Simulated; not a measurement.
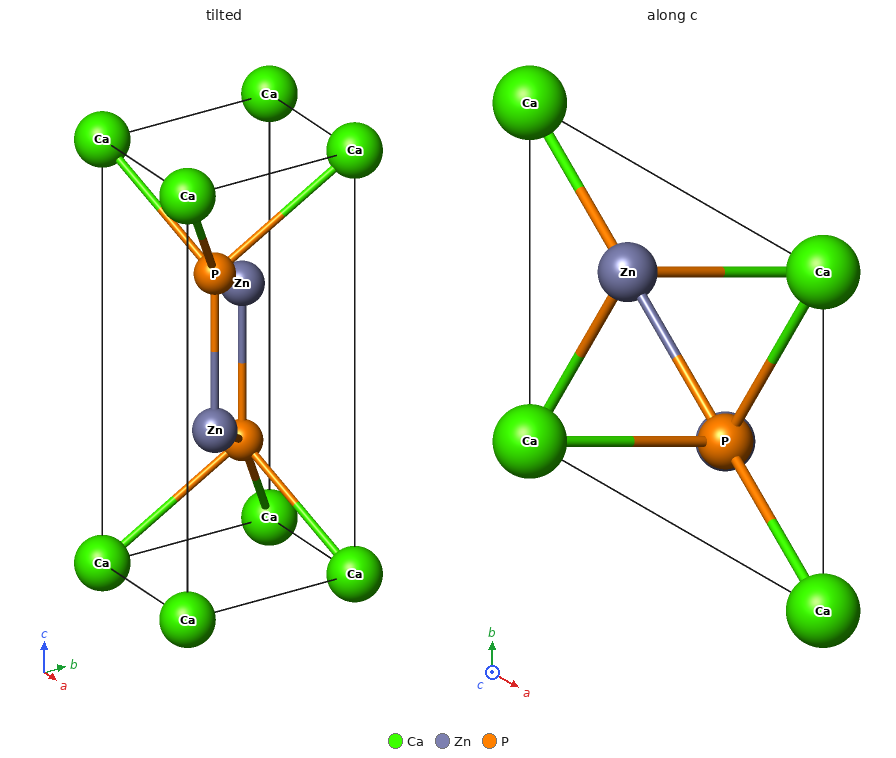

Ball-and-stick model, viewed slightly off an axis and along the c axis. Atoms at the boundary of the conventional unit cell (the box) are drawn once for each face, edge or corner they touch.

CaZn₂P₂, CaAl₂Si₂ type, space group P-3m1 (No. 164), a = 4.014 Å, b = 4.014 Å, c = 6.811 Å, α = 90.00°, β = 90.00°, γ = 120.00°. The structure comes from a structure as deposited in the Crystallography Open Database. Earlier steps of the study may have refined or changed the cell and positions. An electronic-structure calculation with the program was run on it.

This one geometry was computed with an electronic-structure code (DFT, plane waves, PAW) at six levels of theory: PBE, PBE0, dielectric-dependent PBE0 (fraction 1/eps_inf of PBE), LDA, r2SCAN and HSE06. It was relaxed beforehand with r2SCAN.

**Which level gives the highest pressure at this volume, and what does that say about its equilibrium volume?**

Highest: PBE (1.4 GPa), PBE0 (1.1 GPa), dielectric-dependent PBE0 (fraction 1/eps_inf of PBE) (1.3 GPa) and HSE06 (1.3 GPa), which points to the largest equilibrium volume. Lowest, with the smallest volume: LDA (-4.5 GPa). Levels within 0.5 GPa of each other can't be told apart.

**How does the band gap change with the level of theory?**

LDA: a gap of 0.70 eV, indirect; PBE: a gap of 0.84 eV, indirect; r2SCAN: a gap of 1.12 eV, indirect; dielectric-dependent PBE0 (fraction 1/eps_inf of PBE): a gap of 1.31 eV, indirect; HSE06: a gap of 1.52 eV, indirect; PBE0: a gap of 2.17 eV, indirect.

**Collect the results in a table.**

| level | cutoff (eV) | k-mesh of the run's cell | gap (eV) | pressure (GPa) |
| --- | --- | --- | --- | --- |
| PBE | 420 | 12×12×4 | 0.84 | 1.4 |
| PBE0 | 420 | 6×6×2 | 2.17 | 1.1 |
| dielectric-dependent PBE0 (fraction 1/eps_inf of PBE) | 420 | 6×6×2 | 1.31 | 1.3 |
| LDA | 420 | 12×12×4 | 0.70 | -4.5 |
| r2SCAN | 500 | 12×12×4 | 1.12 | 0.0 |
| HSE06 | 420 | 6×6×2 | 1.52 | 1.3 |

Gaps are taken on the k-mesh, the band path or extra points of each run.

Run times: 6 timed runs behind this (inputs of 5 atoms) took 3.9 s to 1.8 min of wall time each (median 16 s), on 2 threads of AMD EPYC 7R13 (Zen 3), plus one NVIDIA H100 GPU for 3 of the runs. Of these: LDA single point, 3.9 s on 2 threads; PBE band structure, 5.7 s on 2 threads; r2SCAN single point, 10 s on 2 threads; PBE0 single point, 23 s on one NVIDIA H100 GPU, with 2 threads; HSE06 single point, 45 s on one NVIDIA H100 GPU, with 2 threads. The times give a sense of scale, and aren't a controlled comparison. The hosts were shared, so the times are rough. The program was a development build.
